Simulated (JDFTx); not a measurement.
# Run report: ZnSe, band-structure run

The run: band-structure run of ZnSe (F-43m, 2 atoms in the cell). Method and program: Kohn-Sham DFT of a periodic cell, PBEsol, SG15-PBE-1.2, no spin polarisation (JDFTx 1.7.0 (patched build)).

The structure derives from an entry of the Crystallography Open Database.

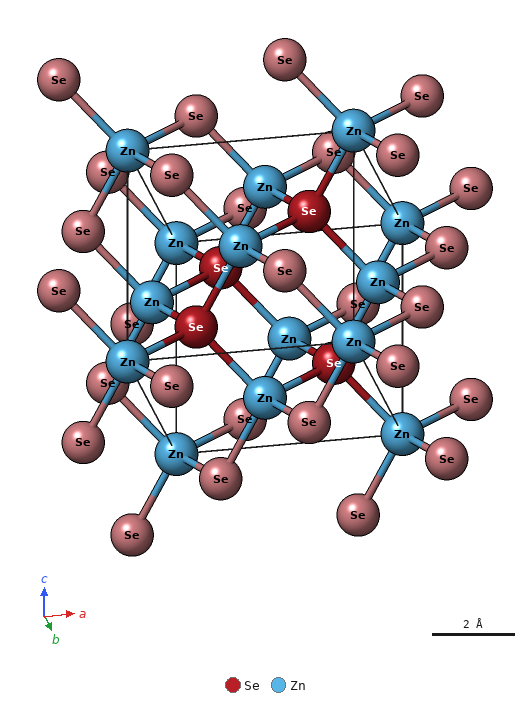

Fig. 1: The input geometry (ball-and-stick view of the cell 4 times as large as that of the calculation, set on its symmetry axes, seen at an oblique angle; neighbours outside the cell are drawn fainter). An atom can appear more than once, as a periodic image. Near neighbours in the periodic cell (some may lie outside the picture): Se has 4 Zn at 2.45 Å; Zn has 4 Se at 2.45 Å.

Key numbers

```json
{"quantity": "outcome", "value": "converged"}
{"quantity": "space group (tolerance 0.01 Å)", "value": "F-43m (216)"}
{"quantity": "electrons treated", "value": "26"}
{"quantity": "gap on the band path", "value": "0.96 eV"}
{"quantity": "hardware", "value": "1 thread of Intel Xeon (Sapphire Rapids), 128 GiB of memory available, shared host"}
{"quantity": "wall time", "value": "76 s"}
{"quantity": "peak memory", "value": "0.16 GiB"}
```

Notes

The settings depart from the standard set-up of this series, which can bear on the numbers. Points of doubt noted for this run: coarse mesh.

Input
```
lattice \
    0.0000000000     2.8338000000     2.8338000000 \
    2.8338000000     0.0000000000     2.8338000000 \
    2.8338000000     2.8338000000     0.0000000000
latt-scale 1.889726124626 1.889726124626 1.889726124626
coords-type Lattice
ion Se     0.7500000000     0.7500000000     0.7500000000 1
ion Zn     0.0000000000     0.0000000000     0.0000000000 1

ion-species pseudo/Se.upf
ion-species pseudo/Zn.upf
elec-cutoff 50 400
elec-ex-corr gga-PBEsol
elec-smearing Fermi 0.0018374661
elec-n-bands 19
electronic-minimize nIterations 30 energyDiffThreshold 1e-06
davidson-band-ratio 1.3
forces-output-coords Cartesian
include path.kpoints
symmetries none
fix-electron-density run.$VAR

dump-name bands.$VAR
dump End Ecomponents EigStats BandEigs Kpoints Forces
```

File path.kpoints
```
kpoint +0.0000000000 +0.0000000000 +0.0000000000 0.020000000000
kpoint +0.0714285714 +0.0000000000 +0.0714285714 0.020000000000
kpoint +0.1428571429 +0.0000000000 +0.1428571429 0.020000000000
kpoint +0.2142857143 +0.0000000000 +0.2142857143 0.020000000000
kpoint +0.2857142857 +0.0000000000 +0.2857142857 0.020000000000
kpoint +0.3571428571 +0.0000000000 +0.3571428571 0.020000000000
kpoint +0.4285714286 +0.0000000000 +0.4285714286 0.020000000000
kpoint +0.5000000000 +0.0000000000 +0.5000000000 0.020000000000
kpoint +0.5000000000 +0.0833333333 +0.5833333333 0.020000000000
kpoint +0.5000000000 +0.1666666667 +0.6666666667 0.020000000000
kpoint +0.5000000000 +0.2500000000 +0.7500000000 0.020000000000
kpoint +0.4375000000 +0.3125000000 +0.7500000000 0.020000000000
kpoint +0.3750000000 +0.3750000000 +0.7500000000 0.020000000000
kpoint +0.3281250000 +0.3281250000 +0.6562500000 0.020000000000
kpoint +0.2812500000 +0.2812500000 +0.5625000000 0.020000000000
kpoint +0.2343750000 +0.2343750000 +0.4687500000 0.020000000000
kpoint +0.1875000000 +0.1875000000 +0.3750000000 0.020000000000
kpoint +0.1406250000 +0.1406250000 +0.2812500000 0.020000000000
kpoint +0.0937500000 +0.0937500000 +0.1875000000 0.020000000000
kpoint +0.0468750000 +0.0468750000 +0.0937500000 0.020000000000
kpoint +0.0000000000 +0.0000000000 +0.0000000000 0.020000000000
kpoint +0.0833333333 +0.0833333333 +0.0833333333 0.020000000000
kpoint +0.1666666667 +0.1666666667 +0.1666666667 0.020000000000
kpoint +0.2500000000 +0.2500000000 +0.2500000000 0.020000000000
kpoint +0.3333333333 +0.3333333333 +0.3333333333 0.020000000000
kpoint +0.4166666667 +0.4166666667 +0.4166666667 0.020000000000
kpoint +0.5000000000 +0.5000000000 +0.5000000000 0.020000000000
kpoint +0.5250000000 +0.4500000000 +0.5250000000 0.020000000000
kpoint +0.5500000000 +0.4000000000 +0.5500000000 0.020000000000
kpoint +0.5750000000 +0.3500000000 +0.5750000000 0.020000000000
kpoint +0.6000000000 +0.3000000000 +0.6000000000 0.020000000000
kpoint +0.6250000000 +0.2500000000 +0.6250000000 0.020000000000
kpoint +0.5625000000 +0.2500000000 +0.6875000000 0.020000000000
kpoint +0.5000000000 +0.2500000000 +0.7500000000 0.020000000000
kpoint +0.5000000000 +0.2916666667 +0.7083333333 0.020000000000
kpoint +0.5000000000 +0.3333333333 +0.6666666667 0.020000000000
kpoint +0.5000000000 +0.3750000000 +0.6250000000 0.020000000000
kpoint +0.5000000000 +0.4166666667 +0.5833333333 0.020000000000
kpoint +0.5000000000 +0.4583333333 +0.5416666667 0.020000000000
kpoint +0.5000000000 +0.5000000000 +0.5000000000 0.020000000000
kpoint +0.4791666667 +0.4791666667 +0.5416666667 0.020000000000
kpoint +0.4583333333 +0.4583333333 +0.5833333333 0.020000000000
kpoint +0.4375000000 +0.4375000000 +0.6250000000 0.020000000000
kpoint +0.4166666667 +0.4166666667 +0.6666666667 0.020000000000
kpoint +0.3958333333 +0.3958333333 +0.7083333333 0.020000000000
kpoint +0.3750000000 +0.3750000000 +0.7500000000 0.020000000000
kpoint +0.6250000000 +0.2500000000 +0.6250000000 0.020000000000
kpoint +0.5833333333 +0.1666666667 +0.5833333333 0.020000000000
kpoint +0.5416666667 +0.0833333333 +0.5416666667 0.020000000000
kpoint +0.5000000000 +0.0000000000 +0.5000000000 0.020000000000
```

Command:
```bash
jdftx -c 1 -i bands.in -o bands.out
```

Log
```
*************** JDFTx 1.7.0 (patched build) ***************

Input parsed successfully to the following command list (including defaults):
[... the input with its defaults ...]

---------- Initializing the Grid ----------
R =
[            0      5.35511      5.35511  ]
[      5.35511            0      5.35511  ]
[      5.35511      5.35511            0  ]
unit cell volume = 307.138
G =
[  -0.586654   0.586654   0.586654  ]
[   0.586654  -0.586654   0.586654  ]
[   0.586654   0.586654  -0.586654  ]
Minimum fftbox size, Smin = [  72  72  72  ]
Chosen fftbox size, S = [  72  72  72  ]

---------- Initializing tighter grid for wavefunction operations ----------
R =
[            0      5.35511      5.35511  ]
[      5.35511            0      5.35511  ]
[      5.35511      5.35511            0  ]
unit cell volume = 307.138
G =
[  -0.586654   0.586654   0.586654  ]
[   0.586654  -0.586654   0.586654  ]
[   0.586654   0.586654  -0.586654  ]
Minimum fftbox size, Smin = [  52  52  52  ]
Chosen fftbox size, S = [  54  54  54  ]

---------- Exchange Correlation functional ----------
Initalized PBEsol GGA exchange.
Initalized PBEsol GGA correlation.

---------- Setting up pseudopotentials ----------
Width of ionic core gaussian charges (only for fluid interactions / plotting) set to 0

Reading pseudopotential file 'pseudo/Se.upf':
  'Se' pseudopotential, 'PBE' functional
  Generated using ONCVPSP code by D. R. Hamann
  6 valence electrons, 0 orbitals, 6 projectors, 602 radial grid points, with lMax = 2
  Core radius for overlap checks: 2.56 bohrs.

Reading pseudopotential file 'pseudo/Zn.upf':
  'Zn' pseudopotential, 'PBE' functional
  Generated using ONCVPSP code by D. R. Hamann
  20 valence electrons, 0 orbitals, 6 projectors, 602 radial grid points, with lMax = 2
  Core radius for overlap checks: 1.85 bohrs.

Initialized 2 species with 2 total atoms.

Folded 50 k-points by 1x1x1 to 50 k-points.

---------- Setting up k-points, bands, fillings ----------
No reducable k-points.
Computing the number of bands and number of electrons
Calculating initial fillings.
nElectrons:  26.000000   nBands: 19   nStates: 50

----- Setting up reduced wavefunction bases (one per k-point) -----
average nbasis = 5175.000 , ideal nbasis = 5186.605

---------- Setting up ewald sum ----------
Optimum gaussian width for ewald sums = 2.432196 bohr.
Real space sum over 1331 unit cells with max indices [  5  5  5  ]
Reciprocal space sum over 2197 terms with max indices [  6  6  6  ]

---------- Allocating electronic variables ----------
Reading n from file 'run.n' ... done
Initializing wave functions:  (No orbitals for LCAO)  bandwidth-limited random numbers

----------- Band structure minimization -------------
Minimization will be done independently for each quantum number.

---- Minimization of quantum number:     0  [ +0.0000000 +0.0000000 +0.0000000 ]  0.040000000 ----
BandDavidson: Iter:   0  Eband: +0.427602695740663
BandDavidson: Iter:   1  Eband: +0.026956038683678  dEband: -4.006467e-01
BandDavidson: Iter:   2  Eband: -0.193369864674420  dEband: -2.203259e-01
BandDavidson: Iter:   3  Eband: -0.276137471134463  dEband: -8.276761e-02
[... 818 lines of inner loops ...]
BandDavidson: Iter:  12  Eband: -0.336344358470302  dEband: -3.163054e-06
BandDavidson: Iter:  13  Eband: -0.336345132359781  dEband: -7.738895e-07
BandDavidson: Converged (dEband<1.000000e-06)
	FillingsUpdate:  mu: +0.288367701  nElectrons: 26.000000

Dumping 'bands.eigStats' ...
	eMin: -4.353865 at state 16 ( [ +0.187500 +0.187500 +0.375000 ] spin 0 )
	HOMO: +0.269536 at state 20 ( [ +0.000000 +0.000000 +0.000000 ] spin 0 )
	mu  : +0.288368
	LUMO: +0.304836 at state 20 ( [ +0.000000 +0.000000 +0.000000 ] spin 0 )
	eMax: +0.775212 at state 49 ( [ +0.500000 +0.000000 +0.500000 ] spin 0 )
	HOMO-LUMO gap: +0.035300
	Optical gap  : +0.035300 at state 20 ( [ +0.000000 +0.000000 +0.000000 ] spin 0 )
Done!
```
